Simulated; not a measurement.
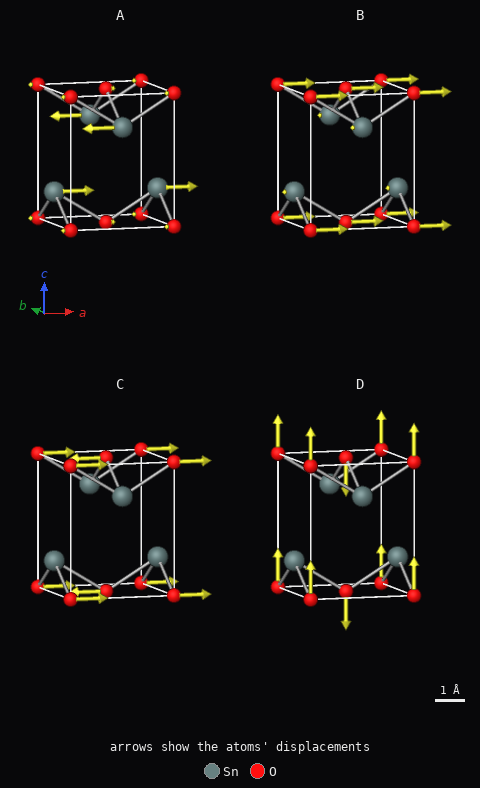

Four optical modes of a crystal of SnO at the zone centre, in no order (one member of each degenerate set). The yellow arrows give the relative displacements of the atoms. A ball-and-stick model of the cell of the calculation, seen slightly off an axis.

Level of theory: DFT PBE+D3(BJ), scalar-relativistic, plane waves, PAW. (plane-wave cutoff 420 eV; k-point mesh 12 × 12 × 10; occupations gaussian; smearing width 0.15 eV; no spin polarisation)

Order them from the lowest to the highest frequency (imaginary ones first).

A (110 cm⁻¹), B (254 cm⁻¹), D (338 cm⁻¹), C (450 cm⁻¹). A, E_g: All motion is along a; atoms of one kind move against one another, with no net shift of any sublattice. B, E_u: The O sublattice moves against the Sn sublattice, along a; it stretches short O–Sn bonds (2.24 Å); the kinetic energy is shared as O 88 %, Sn 12 %. D, B₁g: The Sn atoms stay at rest; all motion is along c; atoms of one kind move against one another, with no net shift of their sublattice. C, E_g: The Sn atoms hardly move; all motion is along a; atoms of one kind move against one another, with no net shift of their sublattice; it stretches short O–Sn bonds (2.24 Å). The crystal is metallic in this run.

Cost: a run of the PBE+D3(BJ) phonon calculation behind this needed 2.3 min of wall time on 2 threads of Arm Neoverse V1, with a peak memory of 0.93 GiB. Launch command: `dft run input.yaml --threads 2 --pin off --max-ram 5120MiB --backend cpu --events-out ev --progress --plain --runs-dir out`. The host was shared, and the program was a development build.
